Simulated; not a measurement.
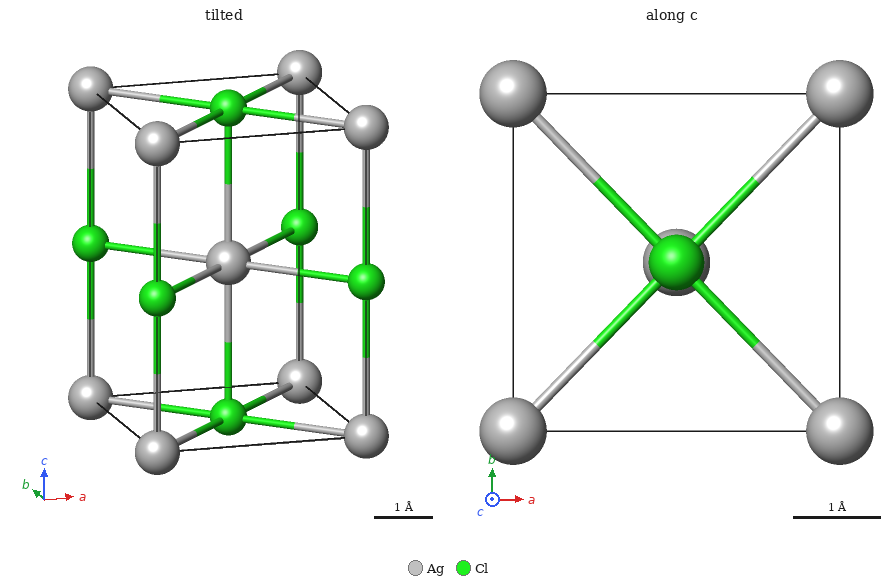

Crystal structure, ball-and-stick style, seen slightly off an axis and along the c axis. The box is the conventional unit cell; atoms on or close to its faces, edges and corners are drawn wherever they repeat.

AgCl, space group Immm (No. 71), a = 3.798 Å, b = 3.921 Å, c = 5.544 Å, α = 90.00°, β = 90.00°, γ = 90.00°. It goes back to a structure listed in the Materials Project. The cell was then strained or its atoms displaced on purpose. An electronic-structure calculation with the program was run on it.

This one geometry was computed with an electronic-structure code (DFT, plane waves, PAW) at three levels of theory: HSE06, PBE and r2SCAN. It was relaxed with r2SCAN and then strained.

**Which level gives the highest pressure at this volume, and what does that say about its equilibrium volume?**

Highest: HSE06 (3.2 GPa) and PBE (3.4 GPa), which points to the largest equilibrium volume. Lowest, with the smallest volume: r2SCAN (1.8 GPa). Levels within 0.5 GPa of each other can't be told apart.

**How does the band gap change with the level of theory?**

PBE: a gap of 0.82 eV, indirect; r2SCAN: a gap of 1.39 eV, indirect; HSE06: a gap of 2.31 eV, indirect.

**Collect the results in a table.**

| level | cutoff (eV) | k-mesh of the run's cell | gap (eV) | pressure (GPa) |
| --- | --- | --- | --- | --- |
| HSE06 | 420 | 4×4×4 | 2.31 | 3.2 |
| PBE | 420 | 6×6×6 | 0.82 | 3.4 |
| r2SCAN | 500 | 6×6×6 | 1.39 | 1.8 |

Gaps are taken on the k-mesh, the band path or extra points of each run.

Wall times with 4 atoms in the input: PBE single point, 5.4 s; r2SCAN single point, 14 s; HSE06 single point, 94 s. They ran on 4 threads of Arm Neoverse N1. Launch command: `dft run input.yaml --threads 4 --pin off --max-ram 3686MiB --backend cpu --events-out ev --progress --plain --runs-dir out`. This isn't a like-for-like benchmark. The hosts were shared with other jobs. The program was a development build.
